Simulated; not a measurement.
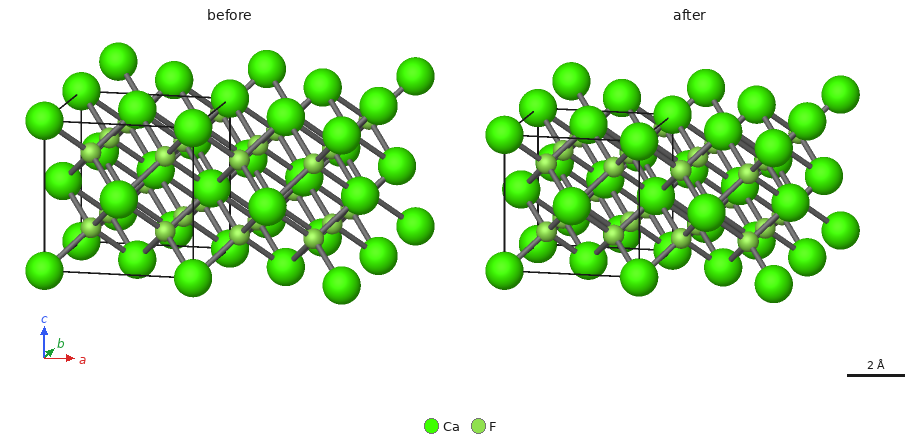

The structure of a crystal of CaF₂ (set up in Fm-3m) before (left) and after (right) a relaxation, at one scale.

A ball-and-stick model of the conventional cell (4 times the calculation's cell), repeated 2 × 2 × 1 with one cell outlined, seen slightly off an axis. Lengths and directions refer to the drawn axes.

Case: relaxed at 50 GPa.

Method: DFT PBEsol, scalar-relativistic, plane waves, PAW. (plane-wave cutoff 420 eV; k-point mesh 8 × 8 × 8; occupations fixed; target pressure 50 GPa; no spin polarisation; cell and atoms relaxed; force threshold 0.001 eV/Å; at most 60 steps)

What changed between the two?

Answer. The energy rises by 403 meV per atom in 7 accepted moves (10 points after the start). With the target pressure of 50 GPa, the enthalpy E + pV changes by −657 meV per atom. All forces vanish by symmetry, so only the cell relaxes. Pressure: 0.00 GPa at the start and 50.00 GPa at the end. The SCF was repeated 3 times at an unchanged geometry on a basis and grid sized afresh for the cell, which shifted the energy by 3.0 meV per atom at most. No atom moves by more than 0.005 Å relative to the cell. Cell: a = b = c 5.421 → 4.912 Å (−9.4 %). Volume −25.6 %. Near-neighbour distances that change, for instance: Ca–Ca 3.833 → 3.473 Å, Ca–F 2.347 → 2.127 Å. The space group stays Fm-3m (No. 225). Cost: 12 s on 1 thread of Intel(R) Xeon(R) Processor @ 2.70GHz, with other jobs on the host, peak memory 0.32 GiB.
